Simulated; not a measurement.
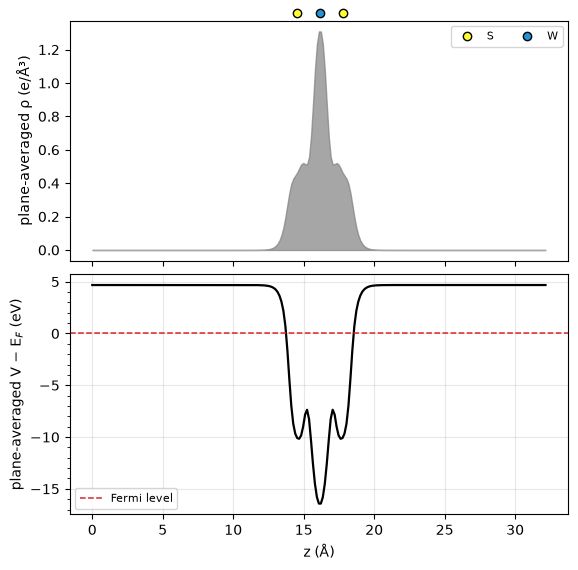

The picture shows: WS2 (slab). Plane average of the electrostatic potential energy of an electron and of the valence pseudo-density across the slab. Circles mark the heights of the atoms.

A point of a scan over the structure, not its minimum; not relaxed (largest force 0.3 eV/Å); PAW files of the earlier set (soft_1).

These are results of DFT PBE+D3(BJ), scalar-relativistic, plane waves, PAW, not measurements.

Core electrons are frozen (PAW), and the valence fields are smoothed inside the atomic spheres.

```
CELL_PARAMETERS angstrom
3.09600 0.00000 0.00000
-1.54800 2.68121 0.00000
0.00000 0.00000 32.29109
ATOMIC_POSITIONS crystal
S 0.33333 0.66667 0.44992
W 0.66667 0.33333 0.50000
S 0.33333 0.66667 0.55008
```

**How far above the Fermi level of the calculation is the vacuum level?**

4.7 eV. The slab has a gap, so where the Fermi level lies in it, or at its edge, is a convention, and this isn't a work function in the metallic sense.

**How thick is the slab, and how wide the vacuum?**

The outermost nuclei are 3.2 Å apart, in 3 atomic planes; the rest of the cell's height, 29.1 Å, is vacuum.

Cost: a run of the PBE+D3(BJ) single point behind this (3 atoms in its input) needed 16 s (wall time) on one thread of Arm Neoverse V2, with a peak memory of 0.42 GiB. The command was `dft run input.yaml --threads 1 --pin off --max-ram 3072MiB --backend cpu --events-out ev --progress --plain --runs-dir out`. The host was shared, and the program was a development build.
